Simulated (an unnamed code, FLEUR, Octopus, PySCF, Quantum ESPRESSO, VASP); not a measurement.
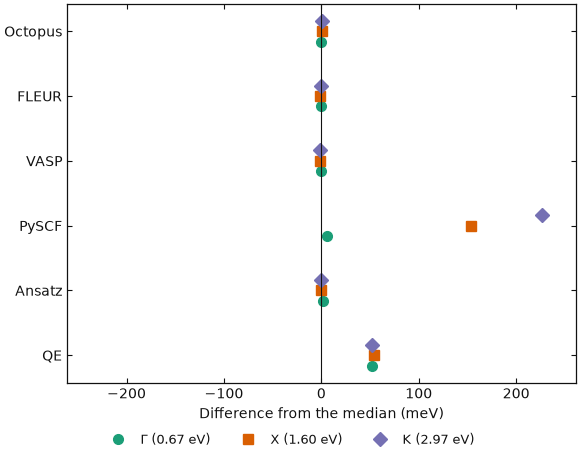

Lowest conduction level at each named k point, counted from the valence-band top at L, for rocksalt AgBr, space group Fm-3m, 2 atoms in the primitive cell; cubic a = 5.740 Å. Six programs ran PBE (no spin polarisation, no spin-orbit coupling) on the same cell and 8×8×8 k mesh. The plot shows each result less the median of the plane-wave, real-space and all-electron runs, which the legend gives.

**What spread should one expect between these programs?**

The plane-wave, real-space and all-electron programs (unnamed code, Octopus, Quantum ESPRESSO, VASP and FLEUR) agree within 56 meV at these points; their potentials differ as well, also in the shells treated as valence. PySCF departs by up to +227 meV (at K). At a point that isn't plotted the departure is larger: +633 meV for PySCF at L.

| program | kind | valence electrons | Γ (eV) | X (eV) | K (eV) |
| --- | --- | --- | --- | --- | --- |
| Quantum ESPRESSO | plane waves | 26 | 0.723 | 1.655 | 3.018 |
| unnamed code | plane waves | 26 | 0.673 | 1.601 | 2.966 |
| PySCF | local basis | 18 | 0.677 | 1.755 | 3.193 |
| VASP | plane waves | 18 | 0.671 | 1.600 | 2.965 |
| FLEUR | all-electron | – | 0.671 | 1.600 | 2.966 |
| Octopus | real-space grid | 26 | 0.671 | 1.602 | 2.967 |

Settings. SSSP 1.3 efficiency PBE, 816 eV cutoff, Fermi-Dirac smearing of 0.05 eV (Quantum ESPRESSO 7.5). Unnamed-code PAW, 420 eV cutoff, Fermi-Dirac smearing of 0.05 eV (unnamed code). DZVP-MOLOPT-SR/GTH-PBE (potentials made for PBE), 8×8×8 k mesh in the self-consistent step, Fermi-Dirac smearing of 0.05 eV (PySCF 2.14.0). VASP PAW PBE potentials, release 64 (Ag, Br), 520 eV cutoff, Fermi-Dirac smearing of 0.05 eV (VASP 6.6.1). all-electron, Fermi-Dirac smearing of 0.05 eV (FLEUR). pseudodojo_pbe (PseudoDojo 0.5, PBE), Fermi-Dirac smearing of 0.05 eV (Octopus 16.4).

Spin-orbit coupling is left out, which matters for Br. LDA, GGA and most meta-GGA functionals understate gaps. PySCF: the basis of atomic orbitals isn't converged, which shifts gaps and empty levels.

How long it took:

- unnamed code: 3.1 s of wall time on 1 thread of an Intel Xeon at 2.3 GHz, started by `dft run input.yaml --threads 1 --pin off --max-ram 3584MiB --backend cpu --events-out ev --progress --plain --runs-dir out`.
- Octopus: on 1 thread of an Intel Xeon Platinum 8259CL (Skylake/Cascade Lake), started by `OMP_NUM_THREADS=1 octopus > out.log`.
- Quantum ESPRESSO: on 1 thread of an Arm Neoverse V1, started by `OMP_NUM_THREADS=1 pw.x -in pw.in > pw.out`.
- VASP: on 1 core of an AMD EPYC 9R45 (Zen 5), started by `mpirun -np 1 vasp_std > vasp.out`.
- FLEUR: on 1 thread of an Arm Neoverse V1, started by `inpgen -f crystal.txt -profile fastHighL; fleur_MPI`.
- PySCF: on 4 threads of an AMD EPYC 9R45 (Zen 5), started by `OMP_NUM_THREADS=4 python -u run.py > log`.

Timed once on a shared host, so it is rough. A run may also have computed things that aren't shown. The unnamed code was a development build.
